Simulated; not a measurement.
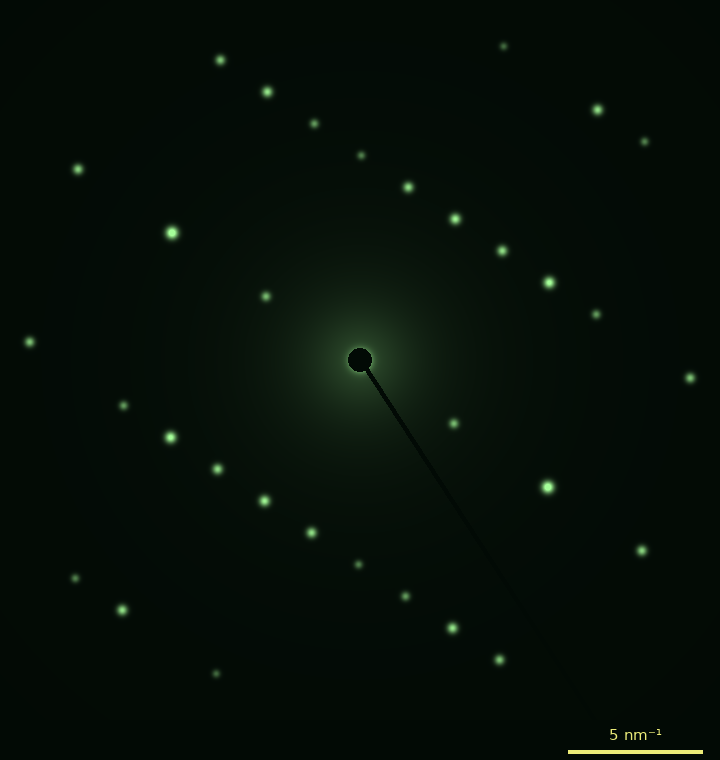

Computed electron diffraction pattern, 200 kV, single scattering only, B = 0.3 Å².

Phase: Si, space group Ia-3 (No. 206), a = 6.65 Å. Structure: the end point of a relaxation with the program, DFT r2SCAN, scalar-relativistic, plane waves, PAW.

### Which low-index zone axis gives this pattern?

The spots form a rectangular net whose two shortest vectors correspond to d = 4.70 Å and 1.57 Å, 90.0° apart. They index as 1 -1 0 (itself extinct) and 1 1 -4, so the zone axis is [221] (or an equivalent direction of <221>).

The r2SCAN cell relaxation behind this (8 atoms in its input) needed 46 s of wall time on one thread (processor not recorded). The program was a development build.
